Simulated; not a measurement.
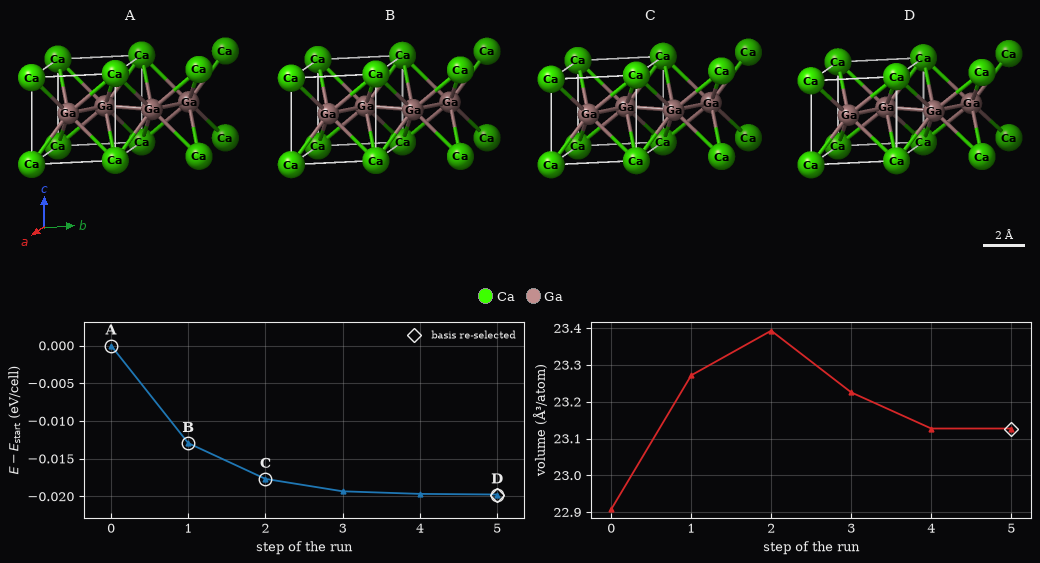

Frames of a relaxation of solid CaGa2 (set up in P6/mmm), marked on the history of the run. A ball-and-stick model of the cell of the calculation, repeated 1 × 2 × 1 with one cell outlined, seen slightly off an axis.

Method: DFT PBE, scalar-relativistic, plane waves, PAW.

Input file:
```yaml
crystal:
  lattice:
    - [4.2388581123, 0.0, 0.0]
    - [-2.1194290561, 3.6709588083, 0.0]
    - [0.0, 0.0, 4.41640909]
  atoms:
    - { symbol: Ca, position: [0.0, 0.0, 0.0] }
    - { symbol: Ga, position: [0.33333333, 0.66666667, 0.5] }
    - { symbol: Ga, position: [0.66666667, 0.33333333, 0.5] }
basis:
  ecutwfc: 420
kpoints:
  mp_grid: { grid: [12, 12, 10] }
hamiltonian:
  xc: pbe
scf:
  occupations: { method: gaussian, width: 0.1 }
output:
  forces: true
  stress: true
  eigenvalues: true
relax:
  adjacent_minimum: "off"
  f_tol: 0.005
  max_steps: 80
  cell: { stress_tol: 0.05 }
```

Command:
```bash
dft run input.yaml --threads 1 --pin off --max-ram 2560MiB --backend cpu --events-out ev --progress --plain --runs-dir out
```

Question: Describe the path.

Answer: After 4 accepted moves (5 points after the start) the energy has fallen by 19.7 meV per cell of the calculation. All forces vanish by symmetry, so only the cell relaxes. Pressure: 1.49 GPa at the start and −0.01 GPa at the end. The SCF was repeated once at an unchanged geometry on a basis and grid sized afresh for the cell, which shifted the energy by 0.1 meV per cell of the calculation at most. No atom moves by more than 0.005 Å relative to the cell. The volume changes by +1.0 %, with a = b 4.239 → 4.329 Å (+2.1 %), c 4.416 → 4.275 Å (−3.2 %). Among the contacts that change: Ga2–Ga3 2.447 → 2.499 Å, Ca1–Ga2 3.296 → 3.289 Å. The space group stays P6/mmm (No. 191). Energy changes below include the shifts from bases selected anew. From step 0 to 1: volume +1.6 %, energy −12.9 meV per cell of the calculation. From step 1 to 2: volume +0.5 %, energy −4.7 meV per cell of the calculation. From step 2 to 5: volume −1.1 %, energy −2.1 meV per cell of the calculation.

| step | E − E(0), meV/atom | pressure, GPa | volume, Å³/atom | note |
| --- | --- | --- | --- | --- |
| 0 | 0.00 | 1.49 | 22.907 |  |
| 1 | -4.31 | 0.41 | 23.272 |  |
| 2 | -5.89 | -0.19 | 23.393 |  |
| 3 | -6.44 | -0.09 | 23.225 |  |
| 4 | -6.56 | -0.01 | 23.127 |  |
| 5 | -6.58 | -0.01 | 23.127 | same geometry, new basis |

Cost: the PBE cell relaxation behind this (3 atoms in its input) took 64 s of wall time on one thread of Arm Neoverse V1, with a peak memory of 0.43 GiB. The host was shared, and the program was a development build.
